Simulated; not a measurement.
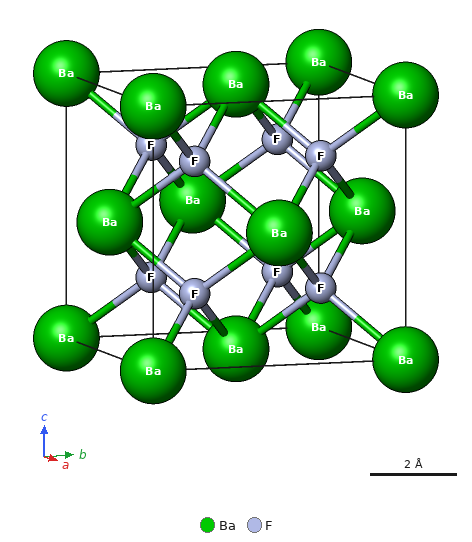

Fig. 1: The structure (ball-and-stick view of the cell 4 times as large as that of the calculation, set on its symmetry axes, seen slightly off an axis). An atom can appear more than once, as a periodic image. Near neighbours in the periodic cell (some may lie outside the picture): Ba has 8 F at 2.70 Å; F has 4 Ba at 2.70 Å.

# Single-point calculation of BaF2

The run: single-point calculation of BaF2 (Fm-3m, 3 atoms in the cell). Method and program: DFT PBE, scalar-relativistic, plane waves, PAW, no spin polarisation.

The structure derives from a Materials Project entry.

Input:
```yaml
crystal:
  lattice:
    - [0.0, 3.1128654085, 3.1128654085]
    - [3.1128654085, 0.0, 3.1128654085]
    - [3.1128654085, 3.1128654085, 0.0]
  atoms:
    - { symbol: Ba, position: [0.0, 0.0, 0.0] }
    - { symbol: F, position: [0.25, 0.25, 0.25] }
    - { symbol: F, position: [0.75, 0.75, 0.75] }
basis:
  ecutwfc: 420
kpoints:
  mp_grid: { grid: [6, 6, 6] }
hamiltonian:
  xc: pbe
scf:
  occupations: { method: gaussian, width: 0.1 }
output:
  forces: true
  stress: true
  eigenvalues: true
```

Launched with:
```bash
dft run input.yaml --threads 8 --pin off --max-ram 16384MiB --backend cpu --events-out ev --progress --plain --runs-dir out
```

What the program printed:
```
Engine: dft, aarch64-unknown-linux-gnu
Pseudopotentials: kind: paw
Pseudopotential: Ba, paw, valence charge 10, recommended cutoff 420 eV (normal), Ba.paw
Pseudopotential: F, paw, valence charge 7, recommended cutoff 420 eV (normal), F.paw
Functional definition: PBE
  parameter kappa = 0.804
  parameter beta = 0.06672455060314922
  exchange = pbe_x(kappa = kappa, mu = beta*pi^2/3)
  correlation = pbe_c(beta = beta)
Crystal: 3 atoms, lattice volume = 60.327 Å³
Basis set: ecut = 420 eV, 1243 PW (Γ), exchange–correlation on 60×60×60 points (8 copies of the dense FFT grid, shifted against one another)
Bands: 16, of which v1, the nominal top of the filled ones, is band 12 counted from 1 (11 counted from 0)
Symmetry: 48 space group operations
Space group: Fm-3m (ITA 225), of the structure as read, at distance tolerance 3.9e-5 Å
k-points: 16 of 216
Non-local potential: Ba, projectors of the file, l = 0: 3, l = 1: 2, l = 2: 2, l = 3: 2
Non-local potential: F, projectors of the file, l = 0: 2, l = 1: 2, l = 2: 1
PAW form: soft (Blöchl's): semilocal exchange-correlation on the pseudo side does not see the compensation charge
PAW one-centre angular grid: Ba, 194 points (default); XC on 64 Gauss nodes
PAW one-centre angular grid: F, 110 points (default); XC on 64 Gauss nodes
Initial density: superposition of atomic densities (neutral atoms: chi_scale 0, normalization atom), corrected by the library's trained network
Initial wavefunctions: pseudopotential atomic-orbital guess
Functional: x = pbe(κ = 0.804, μ = 0.2195149727645171), c = pbe(β = 0.06672455060314922)
SCF iter   1: F=—  HF=-7572.408064 eV  |F-HF|=—  |Δ(HF+E_count)|=         —  Δρ=7.74e-4  dr2=3.26e-4  ethr=1.77e-3  ⟨swp⟩=7.0  Hψ=1692  notcnv=0
preconditioner: auto → none  [insulator: Δε(μ)=6.786 eV  Ē_g=16.683 eV  σ=0.100 eV  W_gap=1.00  n_scr=14 (ndim 8)  ℏωp=23.4 eV  f_vac=0.138  D(μ)=0.00/eV (n_scr^D=0)  ε∞_Penn≈3.0]
SCF iter   2: F=—  HF=-7572.408570 eV  |F-HF|=—  |Δ(HF+E_count)|=   5.06e-4  Δρ=1.20e-3  dr2=5.86e-4  ethr=1.36e-6  ⟨swp⟩=2.0  Hψ=576  notcnv=0
SCF iter   3: F=—  HF=-7572.408470 eV  |F-HF|=—  |Δ(HF+E_count)|=   9.99e-5  Δρ=3.34e-4  dr2=4.91e-5  ethr=1.36e-6  ⟨swp⟩=2.0  Hψ=351  notcnv=0
SCF iter   4: F=—  HF=-7572.408644 eV  |F-HF|=—  |Δ(HF+E_count)|=   1.74e-4  Δρ=1.94e-4  dr2=1.98e-5  ethr=2.04e-7  ⟨swp⟩=2.2  Hψ=428  notcnv=0
SCF iter   5: F=—  HF=-7572.408640 eV  |F-HF|=—  |Δ(HF+E_count)|=   3.83e-6  Δρ=8.56e-5  dr2=3.68e-6  ethr=8.26e-8  ⟨swp⟩=2.4  Hψ=345  notcnv=0
SCF iter   6: F=—  HF=-7572.408640 eV  |F-HF|=—  |Δ(HF+E_count)|=   7.55e-7  Δρ=3.60e-5  dr2=6.84e-7  ethr=1.53e-8  ⟨swp⟩=2.1  Hψ=318  notcnv=0
SCF iter   7: F=-7572.408639 eV  HF=-7572.408639 eV  |F-HF|=4.53e-8  |Δ(HF+E_count)|=   1.74e-7  Δρ=9.82e-6  dr2=5.09e-8  ethr=4.17e-10  ⟨swp⟩=3.6  Hψ=1204  notcnv=0
SCF 1 converged in 7 iterations: F = -7572.408639 eV  dr2 = 5.09e-8
  greatest PAW one-centre occupation: 0.955 electrons in one spin orbital (limit 2), on the Ba atom at site 0 (counted from 0), in its partial waves of l = 0
```

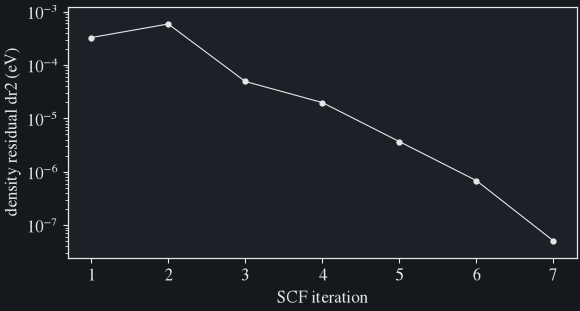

Fig. 2: Convergence of the self-consistent field: density residual dr2 against the SCF iteration. The residual falls almost steadily, with no more than small rises.

```
SCF converged after 7 iterations
Free energy (F): -7572.408639 eV
Harris-Foulkes:  -7572.408639 eV  (|F-HF|=4.53e-8)
Internal energy: -7572.408639 eV  (E = F + TS)
E sigma→0 (E₀):  -7572.408639 eV
Fermi energy:    6.395827 eV
--- Per-component energies (eV) ---
  E_band       = -104.435153
  E_kinetic    = 583.397810
  E_local      = -1558.746244  (includes V_loc(G=0)·N_el)
  E_nonlocal   = 203.479407
  E_hartree    = 589.023274
  E_xc         = -330.001288
  E_vxc        = -343.064327  (∫ρ·V_xc dr)
  E_paw        = -5626.548721  (= ΣΔE_a)
  E_vpaw       = -167.543440  (= ΣTr[D̂ρ^β])
  E_aug_tail   = 0.004133  (compensation charges beyond the density's cutoff)
  E_ewald      = -1433.017010
  E_smearing   = -0.000000  (= −TS)
  E_closure    = -0.000000  (closes the sum)
  Σ components = -7572.408639   (vs F -7572.408639, Δ=0.00e0)
--- Forces (eV/Å), atoms counted from 1 ---
  atom   1  Ba    -0.00000000     0.00000000     0.00000000
  atom   2  F      0.00000000     0.00000000     0.00000000
  atom   3  F      0.00000000     0.00000000     0.00000000
  max |Σ_I F_I| component: 1.39e-17 eV/Å
--- Stress (GPa, compression-positive) ---
        0.551042      -0.000000       0.000000
       -0.000000       0.551042       0.000000
        0.000000       0.000000       0.551042
  P = ⅓ Tr σ = 0.5510 GPa (5.510 kbar)
--- Band table (eV; the first three rows and the last of 16) ---
  k-point 0: bands = ["-19.9961", "-15.8961", "-15.8466", "-4.8494", "-4.8494", "-4.8494", "1.5772", "1.5772", "1.5772", "2.9262", "2.9262", "2.9262", "9.7906", "12.2388", "12.2388", "14.3743"]
  k-point 1: bands = ["-19.9481", "-15.9254", "-15.9016", "-4.8958", "-4.8891", "-4.8891", "1.6850", "1.6850", "1.8429", "2.7568", "2.8940", "2.8940", "10.3789", "12.2114", "12.2114", "14.0393"]
  k-point 2: bands = ["-19.8468", "-16.0531", "-15.9480", "-4.9758", "-4.9654", "-4.9654", "1.8851", "1.8851", "2.3727", "2.4947", "2.8485", "2.8485", "11.4534", "12.2042", "12.2042", "13.3087"]
  k-point 15: bands = ["-19.7218", "-16.1506", "-16.0583", "-5.2377", "-5.0941", "-4.8316", "1.7403", "2.5022", "2.6748", "2.6759", "2.7145", "2.8338", "10.4923", "12.4155", "13.0105", "13.5337"]
```

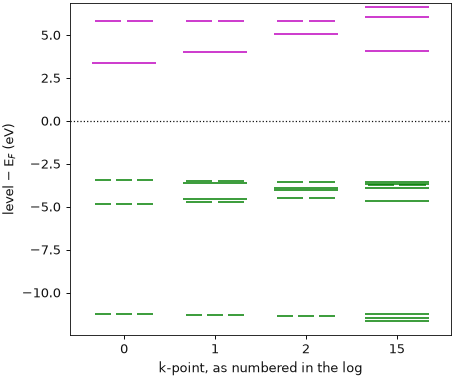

Fig. 3: Kohn–Sham levels near the Fermi level (dotted) at the few k-points that the log prints; levels within 0.02 eV of each other stand side by side. Among these points the highest filled and lowest empty levels are 6.86 eV apart; the gap on the full mesh, 6.79 eV, has an edge at a point that isn't printed.

Summary:

- outcome: converged
- space group (tolerance 0.01 Å): Fm-3m (225)
- electrons treated: 24
- free energy: −7572.4086 eV
- Fermi energy: 6.396 eV
- gap on the k-point mesh: 6.79 eV
- pressure: 0.55 GPa
- largest force (length of the vector): under 0.001 eV/Å
- hardware: 8 threads of Arm Neoverse V2, 112 GiB of memory available, shared host
- peak memory: 0.34 GiB

The PBE single point behind this (3 atoms in its input) took 0.35 s on 8 threads of Arm Neoverse V2. The machine was shared, so the time is rough. The program was a development build.
